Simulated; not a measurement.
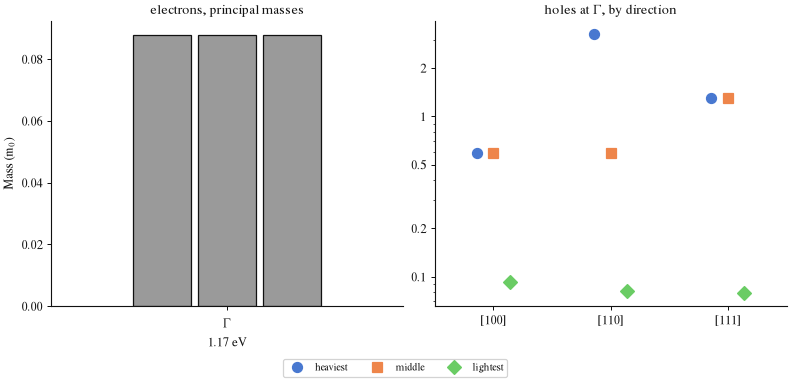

Effective masses at the band extrema of zincblende ZnSe, space group F-43m (No. 216), 2 atoms in the primitive cell (cubic a = 5.668 Å), in units of the free-electron mass, from finite differences of the levels. Left, the three principal masses of each conduction valley, with its energy above the valence top; right, the masses of the bands that meet at the valence top.

Level of theory: PBEsol, all-electron LAPW, no spin polarisation, no spin-orbit coupling, 8×8×8 k mesh.

**What are the masses of the lowest valley?**

It lies at Γ, 1.17 eV above the valence top, and is isotropic with m* = 0.0878.

**How do the hole masses depend on direction?**

Along [100] 0.593, 0.593 and 0.0922; along [110] 3.24, 0.593 and 0.0818; along [111] 1.3, 1.3 and 0.0789.

Spin-orbit coupling is left out, which matters for Se. LDA, GGA and most meta-GGA functionals understate gaps. Without spin-orbit coupling the bands that meet at the top aren't the heavy and light holes of experiment. An understated gap makes light masses too light.

Cost: the run behind this (2 atoms in its input) took 33 s of wall time on one thread of AMD EPYC 7571, with a peak memory of 0.32 GiB. The command was `dft run input.yaml --threads 1 --pin off --max-ram 3072MiB --backend cpu --events-out ev --progress --plain --runs-dir out`. The host was shared, and the program was a development build.
